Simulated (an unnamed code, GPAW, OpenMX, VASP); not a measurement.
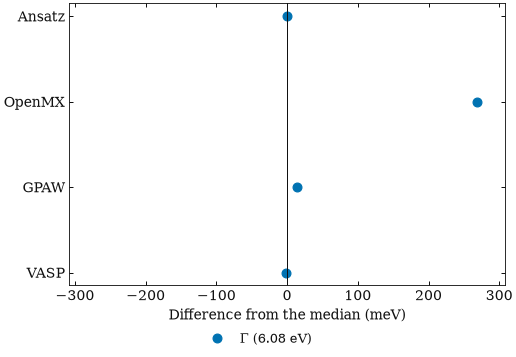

Lowest conduction level at Γ, counted from the valence-band top at Γ, for Al$_{2}$O$_{3}$, space group P1 (No. 1), 10 atoms in the cell, atoms moved at random, drawn with an rms of 0.05 Å; a = 5.13 Å, b = 5.13 Å, c = 5.13 Å, α = 55.29°, β = 55.29°, γ = 55.29°. Four programs ran PBE (no spin polarisation, no spin-orbit coupling) on the same cell and 7×7×7 k mesh. The plot shows each result less the median of the plane-wave runs, which the legend gives. The cell is at 8 GPa in the unnamed code.

**How well do the programs agree?**

The plane-wave programs (unnamed code, GPAW and VASP) agree within 17 meV at this point. OpenMX departs by +268 meV (at Γ).

```
program         kind  valence electrons  Γ (eV)
   VASP  plane waves                 48   6.082
   GPAW  plane waves                 48   6.099
 OpenMX  local basis                 48   6.352
 unnamed  plane waves                 48   6.084
```

Settings. VASP PAW PBE potentials, release 64 (Al, O), 520 eV cutoff, Fermi-Dirac smearing of 0.05 eV (VASP 6.6.1). GPAW PAW data sets (gpaw-data 1.2.1), 800 eV cutoff, Fermi-Dirac smearing of 0.05 eV (GPAW). OpenMX 2013 PBE set, Al7.0-s2p2d1, O6.0-s2p2d1, grid cutoff 400 Ry, Fermi-Dirac smearing of 0.05 eV (OpenMX). Unnamed-code PAW, 420 eV cutoff, Fermi-Dirac smearing of 0.05 eV (unnamed code).

LDA, GGA and most meta-GGA functionals understate gaps. OpenMX: the basis of atomic orbitals isn't converged, which shifts gaps and empty levels.

Cost of the runs:

- unnamed code: 14 s of wall time on 4 threads of an Arm Neoverse V2, started by `dft run input.yaml --threads 4 --pin off --max-ram 11264MiB --backend cpu --events-out ev --progress --plain --runs-dir out`.
- GPAW: on 1 thread of an Arm Neoverse V1, started by `OMP_NUM_THREADS=1 python run.py`.
- VASP: on 1 core of an Intel Xeon Platinum 8488C (Sapphire Rapids), started by `mpirun -np 1 vasp_std > vasp.out`.
- OpenMX: on 1 thread of an Arm Neoverse V1, started by `openmx Al2O3.dat -nt 1 > Al2O3.std`.

Each run was timed once on a host shared with other jobs, which can slow it. A run may also have computed things that aren't shown. The unnamed code was a development build.
